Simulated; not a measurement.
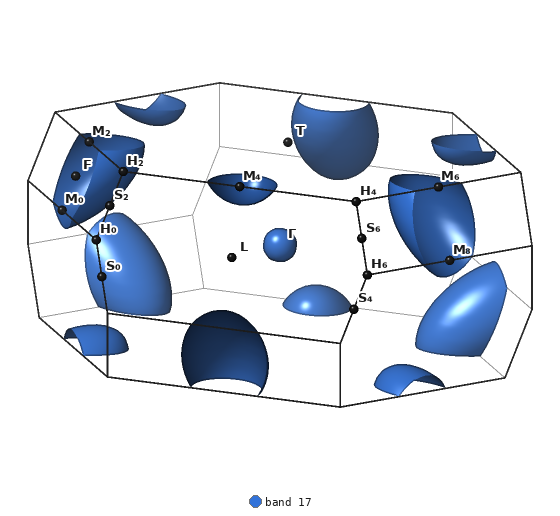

Constant-energy surfaces of Sr₂NCl (R-3m), 0.30 eV above the conduction-band minimum (one colour a band).

The calculation used DFT PBE, scalar-relativistic, plane waves, PAW; levels and slopes on a dense k mesh at the converged density. No spin polarisation. Mesh 18×18×18, interpolated with the band slopes. Cell and positions as given, without relaxation.

Masses come from a second pass at points close to the extrema; at the energies drawn a band may no longer be parabolic.

> Where are the valleys, how many are there, and what are their masses?

Band 17 forms the conduction edge. Within this energy: three equivalent minima at F, principal masses 0.41, 0.42 and 1.38 mₑ; one minimum at Γ, 0.23 eV above the edge, principal masses 0.28, 0.28 and 0.30 mₑ.

> And the gap?

The gap is direct, 1.85 eV at this level of theory, which underestimates gaps and can reorder valleys that lie close.

Spin-orbit coupling, left out here, can change the gap, its kind, the place of the band edges and the masses, since the compound holds Sr. The mesh is coarse (steps of 0.10 Å⁻¹).

The run (self-consistency and the dense mesh) took 76 s on 1 thread of Arm Neoverse V1, on a shared host, peak memory 0.79 GiB.
